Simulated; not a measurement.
Ga$_{2}$Cu: several calculations on one system

### Relaxation

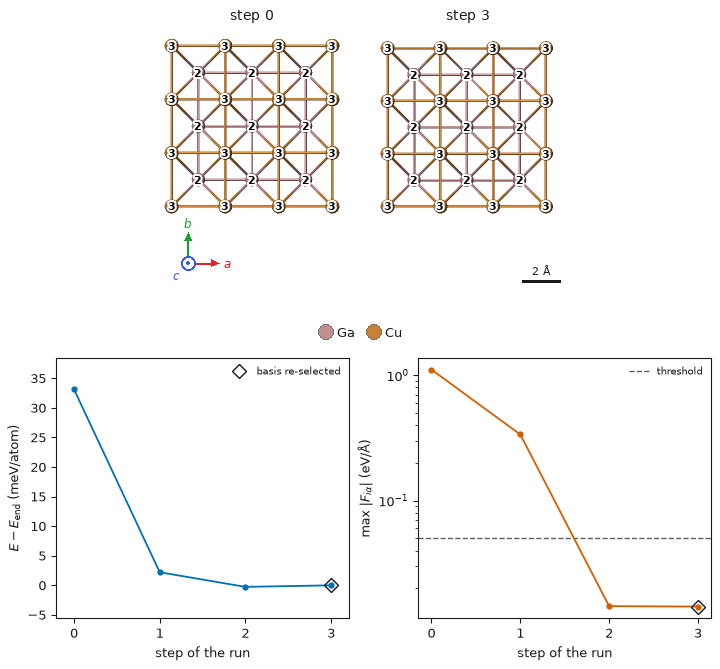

First and last geometry of a relaxation of a crystal of Ga2Cu (set up in P4/mmm) (coarse preliminary run), with the history of the run. The picture is a ball-and-stick view of the cell of the calculation, repeated 3 × 3 × 1 with one cell outlined, seen along the c axis.

Theory: DFT PBEsol, scalar-relativistic, plane waves, PAW. (plane-wave cutoff 420 eV; k-point mesh 8 × 8 × 4; occupations gaussian; smearing width 0.1 eV; no spin polarisation; cell and atoms relaxed; force threshold 0.05 eV/Å; at most 80 steps)

What do the curves and the structures tell?

It converged. Over 2 accepted moves (3 points after the start) the energy falls by 33.1 meV per atom. The largest force component goes from 1.1 to 0.014 eV/Å. Pressure: −3.98 GPa at the start and 0.36 GPa at the end. At 1 point the geometry stayed and the basis and grid were re-selected for the new cell (energy shift of 0.3 meV per atom at most each time). The largest moves relative to the cell, 0.064 Å, are those of Ga atoms. Cu stays in place. The drawn cell changes as follows: a = b 2.830 → 2.788 Å (−1.5 %), c 5.839 → 5.764 Å (−1.3 %); the volume changes by −4.2 %. Among the contacts that change: Ga–Ga 2.394 → 2.491 Å, Cu–Ga 2.640 → 2.562 Å, Ga–Ga 2.830 → 2.788 Å, Cu–Cu 2.830 → 2.788 Å. The space group stays P4/mmm (No. 123). The run took of the order of 10 core-seconds on a shared host.

### Relaxation

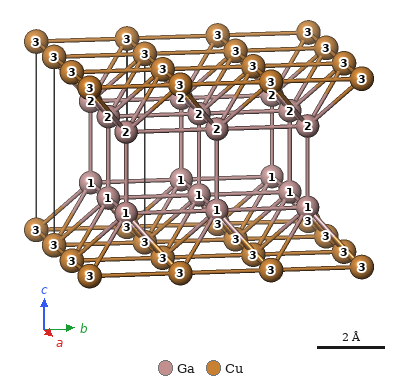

This is the input geometry for a relaxation of solid Ga2Cu (set up in P4/mmm). Style: ball-and-stick. Shown: the cell of the calculation, repeated 3 × 3 × 1 with one cell outlined, slightly off an axis.

Level of theory: DFT PBEsol, scalar-relativistic, plane waves, PAW.

Input
```yaml
crystal:
  lattice:
    - [2.7878312963, 0.0, 0.0]
    - [0.0, 2.7878312963, 0.0]
    - [0.0, 0.0, 5.7637891104]
  atoms:
    - { symbol: Ga, position: [0.5, 0.5, 0.2838937845] }
    - { symbol: Ga, position: [0.5, 0.5, 0.7161062155] }
    - { symbol: Cu, position: [0.0, 0.0, 0.0] }
basis:
  ecutwfc: 420
kpoints:
  mp_grid: { grid: [16, 16, 8] }
hamiltonian:
  xc: pbesol
scf:
  occupations: { method: gaussian, width: 0.1 }
output:
  forces: true
  stress: true
  eigenvalues: true
relax:
  adjacent_minimum: "off"
  f_tol: 0.005
  max_steps: 80
  cell: { stress_tol: 0.05 }
```

**Where does the relaxation end?**

The atoms keep their places relative to the cell (all moves are under 0.005 Å). The drawn cell changes as follows: a = b 2.788 → 2.804 Å (+0.6 %), c 5.764 → 5.743 Å (−0.4 %); the volume changes by +0.8 %. Some distances before and after: Ga1–Ga1 2.788 → 2.804 Å, Cu3–Cu3 2.788 → 2.804 Å. The space group stays P4/mmm (No. 123). The energy falls by 1.7 meV per cell of the calculation in 2 accepted moves (3 points after the start). Largest force component: 0.022 eV/Å at the start, 0.00085 eV/Å at the end. Pressure: 0.67 GPa at the start and −0.01 GPa at the end. At 1 point the geometry stayed and the basis and grid were re-selected for the new cell (energy shift of 0.1 meV per cell of the calculation at most each time).

History of the run:

```json
{"step": "0", "E − E(0), meV/atom": "0.00", "largest force component, eV/Å": "0.0219", "pressure, GPa": "0.67", "volume, Å³/atom": "14.932", "note": ""}
{"step": "1", "E − E(0), meV/atom": "-0.49", "largest force component, eV/Å": "0.0003", "pressure, GPa": "0.11", "volume, Å³/atom": "15.028", "note": ""}
{"step": "2", "E − E(0), meV/atom": "-0.51", "largest force component, eV/Å": "0.0009", "pressure, GPa": "-0.01", "volume, Å³/atom": "15.051", "note": ""}
{"step": "3", "E − E(0), meV/atom": "-0.55", "largest force component, eV/Å": "0.0009", "pressure, GPa": "-0.01", "volume, Å³/atom": "15.051", "note": "same geometry, new basis"}
```

### Series

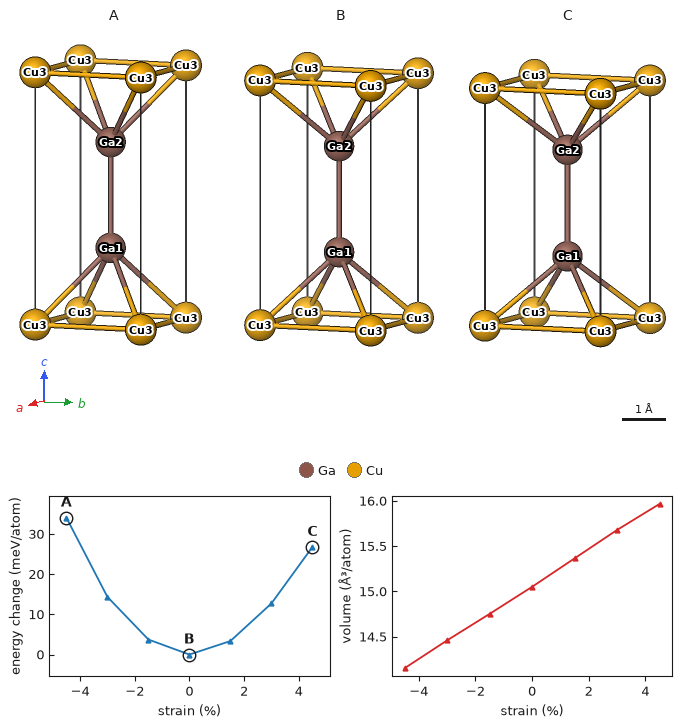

Members of a series of calculations on crystalline Ga2Cu (set up in P4/mmm), marked on the first curve. A ball-and-stick model of the cell of the calculation, seen slightly off an axis.

Method: DFT PBEsol, scalar-relativistic, plane waves, PAW. Set-up: plane-wave cutoff 420 eV; k-point mesh 16 × 16 × 8; occupations gaussian; smearing width 0.1 eV; no spin polarisation.

Describe the series.

Biaxial strain in the a–b plane, c and atoms relaxed. A (strain −4.5 %): energy change 34.1 meV/atom, volume 14.15 Å³ per atom. B (strain 0.0 %): energy change 0.0 meV/atom, volume 15.05 Å³ per atom. C (strain 4.5 %): energy change 26.8 meV/atom, volume 15.97 Å³ per atom. The rest compares A with C. The drawn cell changes as follows: a = b 2.678 → 2.930 Å (+9.4 %), c 5.920 → 5.578 Å (−5.8 %); the volume changes by +12.8 %. Among the bonded contacts that change: Ga–Ga 2.678 → 2.930 Å, Cu–Cu 2.678 → 2.930 Å, Cu–Ga 2.557 → 2.582 Å.

Hardware for the timed runs behind this: one thread of Arm Neoverse V2 (where recorded). Some machines were shared with other jobs. The program was a development build.
